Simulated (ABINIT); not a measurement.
**MgI2: optical-spectrum calculation (part 2 of 2)**

The same run, continued: MgI2 (P-3m1, 3 atoms in the cell); Kohn-Sham DFT of a periodic cell, PBEsol, PseudoDojo NC SR PBEsol v0.4.1 standard, no spin polarisation (ABINIT 10.8.3); cutoff 1034.03 eV, 8×8×4 k-mesh, fixed occupations. The structure derives from an entry of the Crystallography Open Database.

Geometry of the input (Å; fractional positions):
```
4.1400  0.0000  0.0000
-2.0700  3.5853  0.0000
0.0000  0.0000  6.8800
I  0.6667  0.3333  0.7500
I  0.3333  0.6667  0.2500
Mg 0.0000  0.0000  0.0000
```

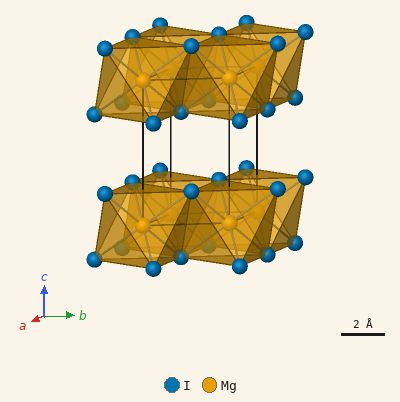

**Figure 1.** The input geometry (polyhedral view of the cell of the calculation, seen slightly off an axis; polyhedra are completed across the faces of the cell). An atom can appear more than once, as a periodic image.

**Output, continued**
```
 At SCF step   12       vres2   =  2.89E-14 < tolvrs=  1.00E-12 =>converged.

 Cartesian components of stress tensor (hartree/bohr^3)
  sigma(1 1)=  2.67538846E-05  sigma(3 2)=  0.00000000E+00
  sigma(2 2)=  2.67538845E-05  sigma(3 1)=  0.00000000E+00
  sigma(3 3)=  4.18485301E-05  sigma(2 1)=  0.00000000E+00

--- !ResultsGS
iteration_state: {dtset: 1, }
comment   : Summary of ground state results
lattice_vectors:
- [  7.8234662,   0.0000000,   0.0000000, ]
- [ -3.9117331,   6.7753204,   0.0000000, ]
- [  0.0000000,   0.0000000,  13.0013157, ]
lattice_lengths: [   7.82347,    7.82347,   13.00132, ]
lattice_angles: [ 90.000,  90.000, 120.000, ] # degrees, (23, 13, 12)
lattice_volume:   6.8915412E+02
convergence: {deltae: -7.191E-12, res2:  2.895E-14, residm:  4.799E-19, diffor: null, }
etotal    :  -8.53247885E+01
entropy   :   0.00000000E+00
fermie    :   5.35565989E-02
cartesian_stress_tensor: # hartree/bohr^3
- [  2.67538846E-05,   0.00000000E+00,   0.00000000E+00, ]
- [  0.00000000E+00,   2.67538845E-05,   0.00000000E+00, ]
- [  0.00000000E+00,   0.00000000E+00,   4.18485301E-05, ]
pressure_GPa:  -9.3516E-01
xred      :
- [  6.6667E-01,   3.3333E-01,   7.5000E-01,  I]
- [  3.3333E-01,   6.6667E-01,   2.5000E-01,  I]
- [  0.0000E+00,   0.0000E+00,   0.0000E+00, Mg]
cartesian_forces: # hartree/bohr
- [ -1.14725160E-29,  -6.62366021E-29,   5.51833633E-03, ]
- [  5.73625800E-30,  -1.65591505E-29,  -5.51833633E-03, ]
- [  5.73625800E-30,   8.27957526E-29,  -0.00000000E+00, ]
force_length_stats: {min:   8.29942245E-29, max:   5.51833633E-03, mean:   3.67889089E-03, }
...

 Integrated electronic density in atomic spheres:
 ------------------------------------------------
 Atom  Sphere_radius  Integrated_density
    1        2.00000          2.87769652
    2        2.00000          2.87769652
    3        2.00000          8.22445791
================================================================================

 ----iterations are completed or convergence reached----

 Mean square residual over all n,k,spin=   14.982E-20; max=  47.992E-20
 reduced coordinates (array xred) for    3 atoms
       0.666666666667      0.333333333333      0.750000000000
       0.333333333333      0.666666666667      0.250000000000
       0.000000000000      0.000000000000      0.000000000000
 rms dE/dt=  3.3821E-02; max dE/dt=  7.1746E-02; dE/dt below (all hartree)
    1       0.000000000000      0.000000000000     -0.071745633071
    2       0.000000000000      0.000000000000      0.071745633071
    3       0.000000000000      0.000000000000      0.000000000000

 cartesian coordinates (angstrom) at end:
    1      2.07000000000000     1.19511505723333     5.16000000000000
    2      0.00000000000000     2.39023011446667     1.72000000000000
    3      0.00000000000000     0.00000000000000     0.00000000000000

 cartesian forces (hartree/bohr) at end:
    1     -0.00000000000000    -0.00000000000000     0.00551833633390
    2      0.00000000000000    -0.00000000000000    -0.00551833633390
    3      0.00000000000000     0.00000000000000    -0.00000000000000
 frms,max,avg= 2.6013687E-03 5.5183363E-03   0.000E+00  0.000E+00  0.000E+00 h/b

 cartesian forces (eV/Angstrom) at end:
    1     -0.00000000000000    -0.00000000000000     0.28376426351118
    2      0.00000000000000    -0.00000000000000    -0.28376426351118
    3      0.00000000000000     0.00000000000000    -0.00000000000000
 frms,max,avg= 1.3376776E-01 2.8376426E-01   0.000E+00  0.000E+00  0.000E+00 e/A
 length scales=  1.889726125908  1.889726125908  1.889726125908 bohr
              =  1.000000000000  1.000000000000  1.000000000000 angstroms
 Fermi (or HOMO) energy (hartree) =   0.05356   Average Vxc (hartree)=  -0.31280
 Eigenvalues (hartree) for nkpt=  30  k points:
 kpt#   1, nband= 12, wtk=  0.00781, kpt=  0.0000  0.0000  0.1250 (reduced coord)
  -2.70137   -1.48613   -1.48613   -1.48598   -0.38909   -0.36578   -0.07602    0.04100
   0.04100    0.04527    0.05356    0.05356
 prteigrs : prtvol=0 or 1, do not print more k-points.

--- !EnergyTerms
iteration_state     : {dtset: 1, }
comment             : Components of total free energy in Hartree
kinetic             :  4.01593041782101E+01
hartree             :  3.07807968784668E+01
xc                  : -1.57191208955409E+01
Ewald energy        : -4.11460405510449E+01
psp_core            :  1.58340328433634E+00
local_psp           : -8.68175644636783E+01
non_local_psp       : -1.41655668821689E+01
total_energy        : -8.53247884514198E+01
total_energy_eV     : -2.32180577490820E+03
band_energy         : -1.58454603703713E+01
...

 Cartesian components of stress tensor (hartree/bohr^3)
  sigma(1 1)=  2.67538846E-05  sigma(3 2)=  0.00000000E+00
  sigma(2 2)=  2.67538845E-05  sigma(3 1)=  0.00000000E+00
  sigma(3 3)=  4.18485301E-05  sigma(2 1)=  0.00000000E+00

-Cartesian components of stress tensor (GPa)         [Pressure= -9.3516E-01 GPa]
- sigma(1 1)=  7.87126459E-01  sigma(3 2)=  0.00000000E+00
- sigma(2 2)=  7.87126458E-01  sigma(3 1)=  0.00000000E+00
- sigma(3 3)=  1.23122626E+00  sigma(2 1)=  0.00000000E+00

================================================================================
== DATASET  2 ==================================================================

--- !DatasetInfo
iteration_state: {dtset: 2, }
dimensions: {natom: 3, nkpt: 30, mband: 28, nsppol: 1, nspinor: 1, nspden: 1, mpw: 7736, }
cutoff_energies: {ecut:  38.0, pawecutdg:  -1.0, }
electrons: {nelect:   2.40000000E+01, charge:   0.00000000E+00, occopt:   1.00000000E+00, tsmear:   1.00000000E-02, }
meta: {optdriver: 0, ionmov: 0, optcell: 0, iscf: -2, paral_kgb: 0, }
...

 mkfilename : getden/=0, take file _DEN from output of DATASET   1.

 Real(R)+Recip(G) space primitive vectors, cartesian coordinates (Bohr,Bohr^-1):
 R(1)=  7.8234662  0.0000000  0.0000000  G(1)=  0.1278206  0.0737972  0.0000000
 R(2)= -3.9117331  6.7753204  0.0000000  G(2)=  0.0000000  0.1475945  0.0000000
 R(3)=  0.0000000  0.0000000 13.0013157  G(3)=  0.0000000  0.0000000  0.0769153
 Unit cell volume ucvol=  6.8915412E+02 bohr^3
 Angles (23,13,12)=  9.00000000E+01  9.00000000E+01  1.20000000E+02 degrees

 getcut: wavevector=  0.0000  0.0000  0.0000  ngfft=  45  45  75
         ecut(hartree)=     38.000   => boxcut(ratio)=   2.02673
--------------------------------------------------------------------------------

================================================================================
 Non-SCF case, kpt    1 (  0.00000  0.00000  0.12500), residuals and eigenvalues=
  3.70E-13  1.45E-13  1.05E-13  2.67E-13  9.46E-13  2.73E-13  4.58E-13  4.11E-13
  2.49E-13  2.12E-13  4.75E-13  4.25E-13  5.95E-13  1.52E-13  3.46E-13  6.08E-13
  1.21E-13  2.65E-13  6.26E-13  5.18E-13  2.32E-13  1.92E-13  2.23E-13  9.76E-13
  9.98E-13  8.51E-13  6.84E-11  5.56E-06
 -2.7014E+00 -1.4861E+00 -1.4861E+00 -1.4860E+00 -3.8909E-01 -3.6578E-01
 -7.6017E-02  4.0999E-02  4.0999E-02  4.5274E-02  5.3557E-02  5.3557E-02
  1.8985E-01  2.2870E-01  3.0237E-01  3.0237E-01  3.2726E-01  3.5518E-01
  3.5518E-01  4.0260E-01  4.1016E-01  4.1016E-01  4.5046E-01  4.5223E-01
  4.6252E-01  4.6252E-01  5.0803E-01  6.2930E-01
 prteigrs : prtvol=0 or 1, do not print more k-points.

--- !ResultsGS
iteration_state: {dtset: 2, }
comment   : Summary of ground state results
lattice_vectors:
- [  7.8234662,   0.0000000,   0.0000000, ]
- [ -3.9117331,   6.7753204,   0.0000000, ]
- [  0.0000000,   0.0000000,  13.0013157, ]
lattice_lengths: [   7.82347,    7.82347,   13.00132, ]
lattice_angles: [ 90.000,  90.000, 120.000, ] # degrees, (23, 13, 12)
lattice_volume:   6.8915412E+02
convergence: {deltae:  0.000E+00, res2:  0.000E+00, residm:  9.977E-13, diffor:  0.000E+00, }
etotal    :  -8.53247885E+01
entropy   :   0.00000000E+00
fermie    :   5.35565989E-02
cartesian_stress_tensor: null
pressure_GPa: null
xred      :
- [  6.6667E-01,   3.3333E-01,   7.5000E-01,  I]
- [  3.3333E-01,   6.6667E-01,   2.5000E-01,  I]
- [  0.0000E+00,   0.0000E+00,   0.0000E+00, Mg]
cartesian_forces: null
force_length_stats: {min: null, max: null, mean: null, }
...

 Integrated electronic density in atomic spheres:
 ------------------------------------------------
 Atom  Sphere_radius  Integrated_density
    1        2.00000          2.87769652
    2        2.00000          2.87769652
    3        2.00000          8.22445791
================================================================================

 ----iterations are completed or convergence reached----

 Mean square residual over all n,k,spin=   42.202E-14; max=  99.769E-14
 reduced coordinates (array xred) for    3 atoms
       0.666666666667      0.333333333333      0.750000000000
       0.333333333333      0.666666666667      0.250000000000
       0.000000000000      0.000000000000      0.000000000000

 cartesian coordinates (angstrom) at end:
    1      2.07000000000000     1.19511505723333     5.16000000000000
    2      0.00000000000000     2.39023011446667     1.72000000000000
    3      0.00000000000000     0.00000000000000     0.00000000000000
 length scales=  1.889726125908  1.889726125908  1.889726125908 bohr
              =  1.000000000000  1.000000000000  1.000000000000 angstroms
 Eigenvalues (hartree) for nkpt=  30  k points:
 kpt#   1, nband= 28, wtk=  0.00781, kpt=  0.0000  0.0000  0.1250 (reduced coord)
  -2.70137   -1.48613   -1.48613   -1.48598   -0.38909   -0.36578   -0.07602    0.04100
   0.04100    0.04527    0.05356    0.05356    0.18985    0.22870    0.30237    0.30237
   0.32726    0.35518    0.35518    0.40260    0.41016    0.41016    0.45046    0.45223
   0.46252    0.46252    0.50803    0.62930
 prteigrs : prtvol=0 or 1, do not print more k-points.

================================================================================
== DATASET  3 ==================================================================

--- !DatasetInfo
iteration_state: {dtset: 3, }
dimensions: {natom: 3, nkpt: 30, mband: 24, nsppol: 1, nspinor: 1, nspden: 1, mpw: 7736, }
cutoff_energies: {ecut:  38.0, pawecutdg:  -1.0, }
electrons: {nelect:   2.40000000E+01, charge:   0.00000000E+00, occopt:   1.00000000E+00, tsmear:   1.00000000E-02, }
meta: {optdriver: 8, wfk_task: 7, }
...

 mkfilename : getwfk/=0, take file _WFK from output of DATASET   2.

--------------------------------------------------------------------------------

 Computation of velocity matrix elements (DDK)

 Parameters extracted from the Abinit header:
    ecut:     38.0
    nkpt:    256
    mband:   28
    nsppol:  1
    nspinor: 1
    useylm:  0
    inclvkb: 2
    bmin: 1, bmax: 28
    Computing diagonal and off-diagonal matrix elements
    Between band index bmin: 1, bmax: 28

== END DATASET(S) ==============================================================
================================================================================

 -outvars: echo values of variables after computation  --------
            acell      1.8897261259E+00  1.8897261259E+00  1.8897261259E+00 Bohr
           etotal1    -8.5324788451E+01
           etotal3     0.0000000000E+00
            fcart1    -1.1472516008E-29 -6.6236602053E-29  5.5183363339E-03
                       5.7362580039E-30 -1.6559150513E-29 -5.5183363339E-03
                       5.7362580039E-30  8.2795752567E-29 -0.0000000000E+00
            fcart3     0.0000000000E+00  0.0000000000E+00  0.0000000000E+00
                       0.0000000000E+00  0.0000000000E+00  0.0000000000E+00
                       0.0000000000E+00  0.0000000000E+00  0.0000000000E+00
            rprim      4.1400000000E+00  0.0000000000E+00  0.0000000000E+00
                      -2.0700000000E+00  3.5853451717E+00  0.0000000000E+00
                       0.0000000000E+00  0.0000000000E+00  6.8800000000E+00
           strten1     2.6753884568E-05  2.6753884526E-05  4.1848530059E-05
                       0.0000000000E+00  0.0000000000E+00  0.0000000000E+00
           strten3     0.0000000000E+00  0.0000000000E+00  0.0000000000E+00
                       0.0000000000E+00  0.0000000000E+00  0.0000000000E+00
           xangst      2.0700000000E+00  1.1951150572E+00  5.1600000000E+00
                       6.9142976050E-18  2.3902301145E+00  1.7200000000E+00
                       0.0000000000E+00  0.0000000000E+00  0.0000000000E+00
             xred      6.6666666667E-01  3.3333333333E-01  7.5000000000E-01
                       3.3333333333E-01  6.6666666667E-01  2.5000000000E-01
                       0.0000000000E+00  0.0000000000E+00  0.0000000000E+00
 Calculation completed.
```

**Results in brief**

| quantity | value |
| --- | --- |
| outcome | converged |
| space group (tolerance 0.01 Å) | P-3m1 (164) |
| electrons treated | 24 |
| free energy | −2321.8058 eV |
| Fermi energy | 1.457 eV |
| pressure | −0.94 GPa |
| largest force (length of the vector) | 0.284 eV/Å |
| hardware | 1 thread of Arm Neoverse V2, 24 GiB of memory available, shared host |
| wall time | 3.9 min |
| peak memory | 0.94 GiB |
